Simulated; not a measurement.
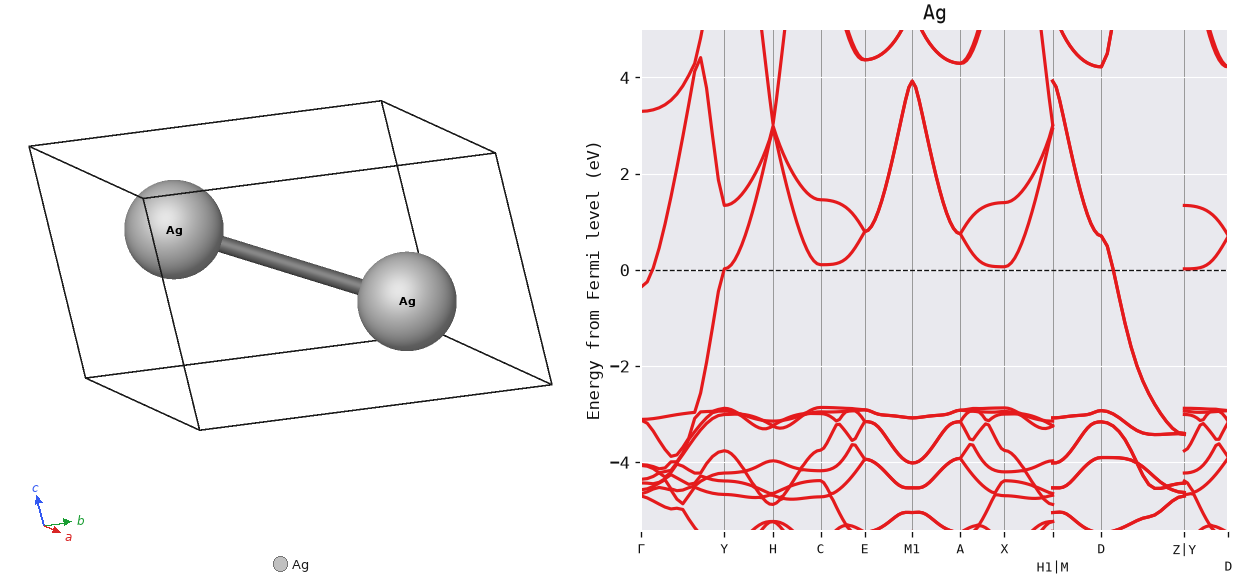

Write a caption that states what the plot shows.

Band structure of Ag, space group P2_1/m, close to Cmcm, 2 atoms in the cell (a = 2.93 Å, b = 2.94 Å, c = 4.79 Å, α = 90.00°, β = 90.00°, γ = 120.43°), beside the structure. Method: PBE, built-in PAW, no spin polarisation, no spin-orbit coupling, 9×9×5 k mesh, 420 eV cutoff, Fermi-Dirac smearing of 0.05 eV. Energies are counted from the Fermi level.

A metal: 2 bands cross the Fermi level along this path. At D the nearest levels lie 2.93 eV below and 0.70 eV above the Fermi level.

The k mesh is thin for a metal, so its Fermi level is uncertain by some hundredths of an eV. The cell is under a strain of −1 % (shear). In reduced coordinates of the cell that was run, Y is (−0.5, 0.5, 0), H is (−0.667, 0.33, 0), C is (−0.5, 0, 0), E is (−0.5, 0, −0.5), M1 is (−0.333, −0.33, −0.5), A is (0, −0.5, −0.5), X is (0, −0.5, 0), H1 is (−0.333, −0.33, 0), M is (−0.667, 0.33, −0.5), D is (−0.5, 0.5, −0.5) and Z is (0, 0, −0.5).

Run time: the PBE band structure behind this (2 atoms in its input) took 13 s of wall time on 2 threads of Intel Xeon at 2.5 GHz (Skylake/Cascade Lake), with a peak memory of 0.38 GiB. The host was shared with other jobs. The program was a development build.
